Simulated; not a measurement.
**Run report: Ta2Si, phonon calculation**

The run: phonon calculation of Ta2Si (6 atoms in the cell). Method and program: DFT LDA, scalar-relativistic, plane waves, PAW, no spin polarisation.

The structure derives from a Materials Project entry. It belongs to a series of runs on one base structure; here: zone-centre phonons at 25 GPa. Figures and captions count atoms from 1; the log counts them from 0 in places.

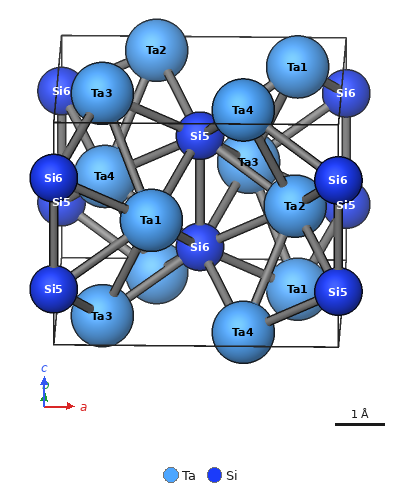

*The structure as given in the input (ball-and-stick view of the cell 2 times as large as that of the calculation, set on its symmetry axes, seen at an oblique angle; atoms are numbered from 1 in the order of the input). An atom can appear more than once, as a periodic image.*

Input file
```yaml
crystal:
  lattice:
    - [-2.9606372622, 2.9606372622, 2.4273677784]
    - [2.9606372622, -2.9606372622, 2.4273677784]
    - [2.9606372622, 2.9606372622, -2.4273677784]
  atoms:
    - { symbol: Ta, position: [0.6614257411, 0.8385742589, 0.5] }
    - { symbol: Ta, position: [0.8385742589, 0.3385742589, 0.1771485178] }
    - { symbol: Ta, position: [0.3385742589, 0.1614257411, 0.5] }
    - { symbol: Ta, position: [0.1614257411, 0.6614257411, 0.8228514822] }
    - { symbol: Si, position: [0.25, 0.25, 0.0] }
    - { symbol: Si, position: [0.75, 0.75, 0.0] }
basis:
  ecutwfc: 420
kpoints:
  mp_grid: { grid: [10, 10, 10] }
hamiltonian:
  xc: lda
scf:
  occupations: { method: fermi_dirac, width: 0.15 }
output:
  eigenvalues: true
phonons:
  method: dfpt
  eigenvectors: true
```

Run on 2 threads of AMD EPYC (Zen 3), 32 GiB of memory available, shared host.

Run as:
```bash
dft run input.yaml --threads 2 --pin off --max-ram 7168MiB --backend cpu --events-out ev --progress --plain --runs-dir out
```

The program's output
```
band count auto-derived: 37 (N_el = 60.0; filled up to band 30; 36 by the electrons, moments and atoms)
Engine: dft, x86_64-unknown-linux-gnu
Pseudopotentials: kind: paw
Pseudopotential: Ta, paw, valence charge 13, recommended cutoff 420 eV (normal), Ta.paw
Pseudopotential: Si, paw, valence charge 4, recommended cutoff 420 eV (normal), Si.paw
Functional definition: SPW92
  exchange = slater_x
  correlation = pw_c
Crystal: 6 atoms, lattice volume = 85.107 Å³
Basis set: ecut = 420 eV, 1633 PW (Γ), exchange–correlation on 72×72×72 points (8 copies of the dense FFT grid, shifted against one another)
Bands: 37, of which v1, the nominal top of the filled ones, is band 30 counted from 1 (29 counted from 0)
Symmetry: 16 space group operations
k-points: 504 of 1000 (irreducible under 1 space group operation, time reversal used)
Non-local potential: Ta, projectors of the file, l = 0: 3, l = 1: 2, l = 2: 2, l = 3: 1
Non-local potential: Si, projectors of the file, l = 0: 2, l = 1: 2, l = 2: 2
PAW form: soft (Blöchl's): semilocal exchange-correlation on the pseudo side does not see the compensation charge
PAW frozen core: Ta, regenerated for the run's functional, and the local potential with it (the file was generated under x = pbe(κ = 0.804, μ = 0.2195149727645171), c = pbe(β = 0.06672455060314922))
PAW frozen core: Si, regenerated for the run's functional, and the local potential with it (the file was generated under x = pbe(κ = 0.804, μ = 0.2195149727645171), c = pbe(β = 0.06672455060314922))
PAW one-centre angular grid: Ta, 590 points (default); XC on 64 Gauss nodes
PAW one-centre angular grid: Si, 110 points (default); XC on 64 Gauss nodes
Initial density: superposition of atomic densities (neutral atoms: chi_scale 0, normalization atom), corrected by the library's trained network
Initial wavefunctions: pseudopotential atomic-orbital guess
Functional: x = slater, c = lda
SCF iter   1: F=—  HF=-39950.813403 eV  |F-HF|=—  |Δ(HF+E_count)|=         —  Δρ=5.55e-3  dr2=1.91e-2  ethr=1.77e-3  ⟨swp⟩=5.3  Hψ=78777  notcnv=0
preconditioner: auto → Kerker (q_TF=auto, 2.574 Å⁻¹)  [metal: Δε(μ)=0.004 eV  Ē_g=6.140 eV  σ=0.150 eV  W_gap=0.01  n_scr=16 (ndim 8)  ℏωp=21.3 eV  f_vac=0.000  D(μ)=3.34/eV (n_scr^D=18)]
SCF iter   2: F=—  HF=-39950.810270 eV  |F-HF|=—  |Δ(HF+E_count)|=   3.13e-3  Δρ=3.21e-3  dr2=5.46e-3  ethr=3.19e-5  ⟨swp⟩=2.0  Hψ=25021  notcnv=0
SCF iter   3: F=—  HF=-39950.809078 eV  |F-HF|=—  |Δ(HF+E_count)|=   1.19e-3  Δρ=4.53e-4  dr2=1.33e-4  ethr=9.10e-6  ⟨swp⟩=2.2  Hψ=23727  notcnv=0
SCF iter   4: F=—  HF=-39950.809042 eV  |F-HF|=—  |Δ(HF+E_count)|=   3.56e-5  Δρ=7.18e-5  dr2=2.13e-6  ethr=2.22e-7  ⟨swp⟩=2.0  Hψ=26070  notcnv=0
SCF iter   5: F=—  HF=-39950.809042 eV  |F-HF|=—  |Δ(HF+E_count)|=   3.42e-7  Δρ=5.82e-6  dr2=3.63e-8  ethr=3.56e-9  ⟨swp⟩=2.0  Hψ=26698  notcnv=0
SCF iter   6: F=—  HF=-39950.809042 eV  |F-HF|=—  |Δ(HF+E_count)|=   1.02e-8  Δρ=1.26e-6  dr2=2.82e-9  ethr=6.04e-11  ⟨swp⟩=2.0  Hψ=25282  notcnv=0
SCF iter   7: F=—  HF=-39950.809042 eV  |F-HF|=—  |Δ(HF+E_count)|=  6.91e-10  Δρ=2.41e-7  dr2=1.10e-10  ethr=4.70e-12  ⟨swp⟩=2.0  Hψ=26003  notcnv=0
SCF iter   8: F=-39950.809042 eV  HF=-39950.809042 eV  |F-HF|=2.18e-11  |Δ(HF+E_count)|=  2.18e-11  Δρ=4.76e-8  dr2=4.59e-12  ethr=1.00e-12  ⟨swp⟩=6.9  Hψ=95790  notcnv=0
SCF 1 converged in 8 iterations: F = -39950.809042 eV  dr2 = 4.59e-12
  greatest PAW one-centre occupation: 1.000 electrons in one spin orbital (limit 2), on the Ta atom at site 3 (counted from 0), in its partial waves of l = 0
DFPT response loops at Γ: preconditioner auto → Kerker (q_TF=auto, 2.574 Å⁻¹) (partly filled bands, converged f_vac=0.000); β = 1.00, the filter's whole step (`scf.mixing.beta` (0.50) is not read by the response loops under this deck's `scf.mixing.preconditioner`; to damp them name `kerker` or `kerker_dos`, under which they read `scf.mixing.beta`, and type it under 1.00, their step now; both keys bind the ground state too); Broyden in place of MSR1
SCF converged after 8 iterations
Free energy (F): -39950.809042 eV
Harris-Foulkes:  -39950.809042 eV  (|F-HF|=2.18e-11)
Internal energy: -39950.561612 eV  (E = F + TS)
E sigma→0 (E₀):  -39950.685327 eV
Entropy (-TS):   -0.247430 eV (-41.238 meV/atom)
Fermi energy:    19.745352 eV
--- Per-component energies (eV) ---
  E_band       = -283.324589
  E_kinetic    = 1582.076523
  E_local      = -2237.235329  (includes V_loc(G=0)·N_el)
  E_nonlocal   = 141.486664
  E_hartree    = 822.321334
  E_xc         = -992.624541
  E_vxc        = -930.489354  (∫ρ·V_xc dr)
  E_paw        = -33572.511366  (= ΣΔE_a)
  E_vpaw       = -483.806400  (= ΣTr[D̂ρ^β])
  E_aug_tail   = 0.000598  (compensation charges beyond the density's cutoff)
  E_ewald      = -5695.279767
  E_core_change = 1.204273  (= ΣΔE_core)
  E_smearing   = -0.247430  (= −TS)
  E_closure    = 0.000000  (closes the sum)
  Σ components = -39950.809042   (vs F -39950.809042, Δ=0.00e0)
--- Band table (eV; the first three rows and the last of 504) ---
  k-point 0: bands = ["-47.6667", "-47.5953", "-47.5243", "-47.5243", "-14.6218", "-14.5193", "-14.5193", "-14.5045", "-14.4583", "-14.4583", "-14.3571", "-14.1954", "-14.1215", "-13.7095", "-13.6800", "-13.6800", "7.0852", "11.8438", "14.5722", "14.6842", "15.1699", "15.1699", "16.9514", "16.9818", "16.9818", "17.1355", "17.1355", "17.6255", "19.9694", "20.0060", "20.7319", "21.1601", "21.1601", "21.5329", "21.5329", "21.6931", "24.1589"]
  k-point 1: bands = ["-47.6642", "-47.5952", "-47.5270", "-47.5243", "-14.6254", "-14.5582", "-14.5199", "-14.4794", "-14.4588", "-14.4423", "-14.3455", "-14.2055", "-14.0951", "-13.7140", "-13.7031", "-13.6807", "7.1855", "11.9135", "14.2000", "14.2968", "15.4706", "15.6592", "16.6910", "16.9145", "16.9557", "17.0209", "17.2471", "17.6336", "19.7602", "20.0230", "20.6505", "20.7757", "20.9923", "21.6394", "22.0633", "22.0956", "24.4330"]
  k-point 2: bands = ["-47.6573", "-47.5946", "-47.5345", "-47.5243", "-14.6297", "-14.5705", "-14.5249", "-14.5159", "-14.4599", "-14.3741", "-14.3223", "-14.2295", "-14.0336", "-13.7635", "-13.7278", "-13.6831", "7.4681", "12.1123", "13.5693", "13.9056", "15.7769", "15.9026", "16.6942", "16.7712", "16.8813", "16.9167", "17.3630", "17.4532", "19.5799", "20.1539", "20.3137", "20.4584", "20.5634", "22.0765", "22.6187", "23.0122", "24.5884"]
  k-point 503: bands = ["-47.5809", "-47.5809", "-47.5782", "-47.5713", "-14.8062", "-14.6866", "-14.6239", "-14.3820", "-14.3820", "-14.2604", "-14.1672", "-14.1224", "-13.8770", "-13.8770", "-13.8356", "-13.8356", "9.5493", "12.0106", "13.1428", "13.1428", "14.0916", "15.7459", "15.7459", "16.3255", "17.1950", "18.0070", "18.5466", "18.5634", "18.6110", "18.6110", "19.4188", "19.8060", "20.4369", "20.4369", "22.8921", "23.7060", "23.7225"]
--- Phonons (Γ-DFPT): 4 representative perturbations + reference, on 504 of 1000 k-points (Σ response iterations 12) ---
  k mesh reduced under 1 symmetry operation, with k and −k counted as one. Each operation leaves every solved perturbation unchanged. A smaller set is not used because it would not reduce the number of displacements times k-points to solve
  ASR residual: 5.433e-4 → 0.000e0 eV/Å²; symmetrization residual: 1.978e-6 eV/Å²
  ASR residual per site (eV/Å²): 5.43e-4 5.43e-4 5.43e-4 5.43e-4 3.12e-5 3.12e-5
  Γ frequencies (cm⁻¹): 0.00 0.00 0.00 132.80 132.81 132.81 133.61 133.61 181.79 189.26 193.76 195.01 353.65 458.40 458.40 481.76 481.76 510.07
  non-analytic LO–TO correction: not included (Born effective charges unavailable; polar crystals: no LO–TO splitting at Γ)
```

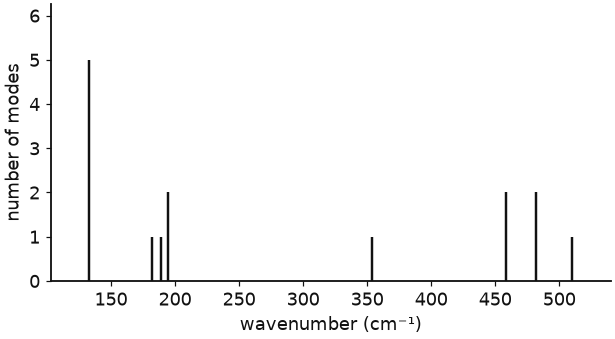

*Optical phonons at the zone centre (no LO–TO term); neighbouring modes closer than 3 cm⁻¹ are counted in one stick.*

15 modes from 133 to 510 cm⁻¹, none imaginary.

Summary

| quantity | value |
| --- | --- |
| outcome | converged |
| space group (tolerance 0.01 Å) | I4/mcm (140) |
| electrons treated | 60 |
| free energy | −39950.8090 eV |
| Fermi energy | 19.745 eV |
| gap on the k-point mesh | none (metallic) |
| wall time | 7.8 min (CPU time 15 min) |
| peak memory | 4.7 GiB |

Remarks

Results are sensitive to the k-point mesh. Spin–orbit coupling is left out, which matters for Ta.
